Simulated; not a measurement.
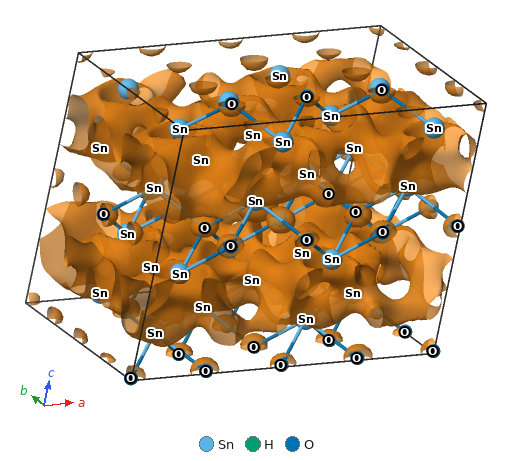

H on an oxygen site in SnO (64-site supercell, relaxed). Density of the Kohn–Sham states between −0.09 and +0.13 eV from the Fermi level, scaled to one electron: orange surface at 0.0015 1/Å³, in the supercell (defect at the centre) seen at an oblique angle.

Host space group Cmce; k mesh 1×1×1 (Γ alone, too coarse to place levels well against the band edges), Gaussian smearing of 0.05 eV; spin-polarised. The host cell comes from a database of computed structures, not from a measurement. The defect started at one place with small seeded moments; other sites and spin states weren't tried.

Computed with DFT PBE, scalar-relativistic, plane waves, PAW.

The plotted fields are those of the smooth pseudo-waves, so they aren't physical inside the PAW spheres.

Q: Is this a localised defect state, and where does it sit?

A: The summed density of these states is spread over much of the cell: about 10 % lies on the nine atoms within 2.8 Å of the site, out of 64.
- Shares are sums over atomic cells sized by the Bader volumes.
- Projected on a minimal set of atomic orbitals, a measure other than the cells, its character is Sn 5p (85 %) and O 2s (15 %).
- The window holds 4 spin-orbitals, partly filled.
- The perfect supercell's gap on this k mesh is 0.5 eV (semilocal functionals narrow gaps, and a coarse mesh can miss the band edges).

Run times: 34 s (state densities), 6.6 s (perfect supercell) and 100 s (neutral defect), on 8 threads of Arm Neoverse V1, on a shared host.
